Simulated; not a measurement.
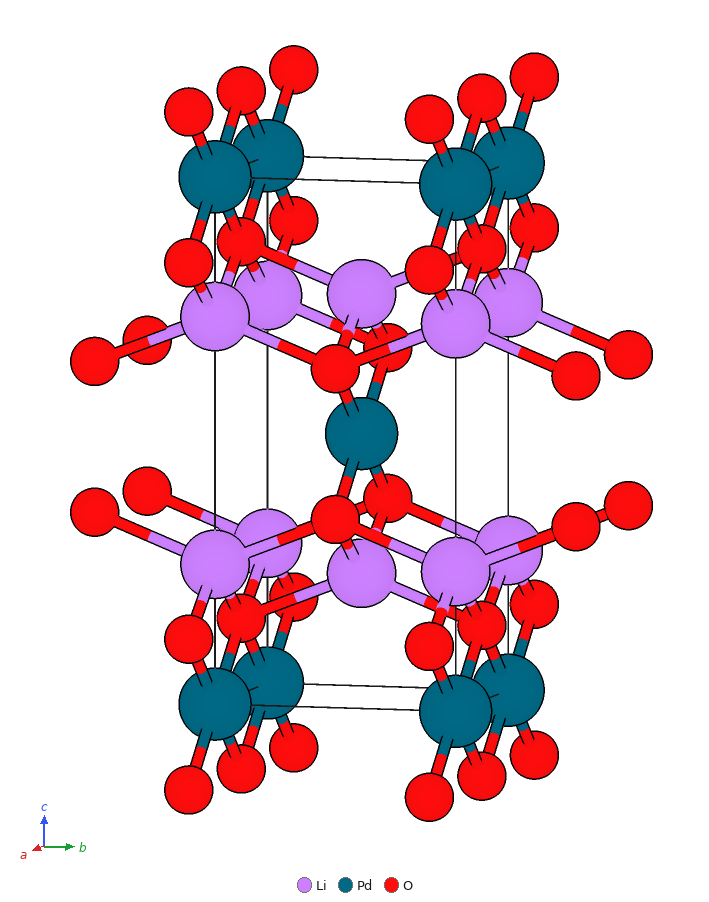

Ball-and-stick model, viewed slightly off an axis. The conventional unit cell is outlined; an atom on or near a face, edge or corner is repeated at each equivalent position. Some neighbours outside the box are added.

Counted as bonded: Li–O up to 2.36 Å, O–Pd up to 2.49 Å (cut-off distances).

The composition is Li₂PdO₂.

To which atoms is each Li bonded?

Each Li has four O.

How do the bonded atoms link up through the crystal?

With all bonds counted the structure is a three-dimensional framework. Leaving out the bonds to Li, what remains is PdO2 chains along [100].

Origin of the cell: a structure as deposited in the Crystallography Open Database. The cell was then strained or its atoms displaced on purpose. An electronic-structure calculation with the program was run on it.

At this level of theory the cell isn't at rest (compressed, at 8 GPa and force components up to 1.8 eV/Å), so its distances can differ from those at equilibrium, the more so the softer the solid.

The PBEsol single point behind this (5 atoms in its input) took 14 s of wall time on one thread (processor not recorded). The program was a development build.
